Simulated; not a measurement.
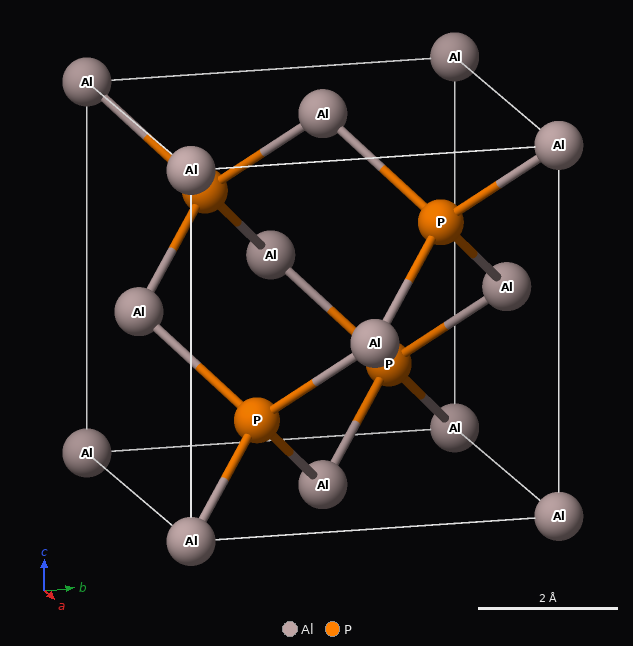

View slightly off an axis, drawn as a ball-and-stick model. The edges of the conventional unit cell are marked. Cell: a = 5.51 Å, b = 5.51 Å, c = 5.51 Å, α = 90.00°, β = 90.00°, γ = 90.00°.

The structure was taken from a structure as deposited in the Crystallography Open Database. Earlier steps of the study may have refined or changed the cell and positions. The program was used for an electronic-structure calculation on it.

Explain the picture.

It has the composition AlP. It belongs to space group F-43m (No. 216) and has a face-centred cubic lattice. It adopts the structure known as zinc blende (sphalerite type). One cell contains 4 Al, 4 P, 8 atoms in all. The coordination shell of Al holds four P in a tetrahedral arrangement at about 2.4 Å. Each P has four Al in a tetrahedral arrangement at about 2.4 Å. The bonds build a three-dimensional framework.

Run with an electronic-structure code, DFT PBEsol, scalar-relativistic, plane waves, PAW and these settings: a 420 eV plane-wave basis, k-points about 0.25 Å⁻¹ apart, Gaussian smearing of 0.02 eV, no spin polarisation.

Is it conducting or gapped at this level?

A semiconductor at this level, with a gap of 1.49 eV, indirect.

What charge does Bader's analysis assign to each element?

Al +2.06 e; P -2.06 e.

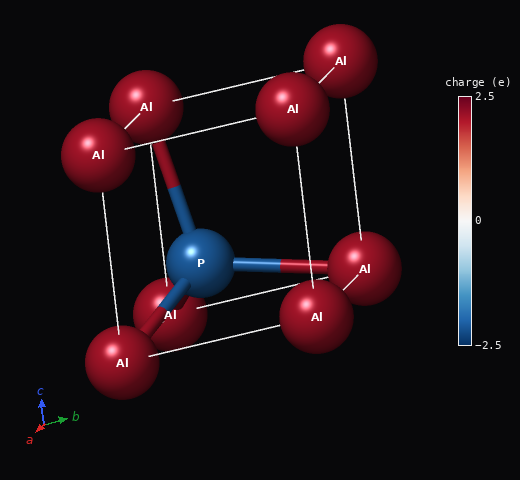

The atoms coloured by those charges. The run's cell of 2 atoms is drawn, so axes and origin can differ from the first picture.

Is this an equilibrium geometry for the method given?

No. All forces vanish to within 0.01 eV/Å. The pressure is -1.7 GPa, so the cell would contract.

Timing: the PBEsol single point behind this (2 atoms in its input) took 22 s of wall time on one thread of Arm Neoverse V1. The command was `dft run input.yaml --threads 1 --pin off --max-ram 2560MiB --backend cpu --events-out ev --progress --plain --runs-dir out`. The host was shared, and the program was a development build.
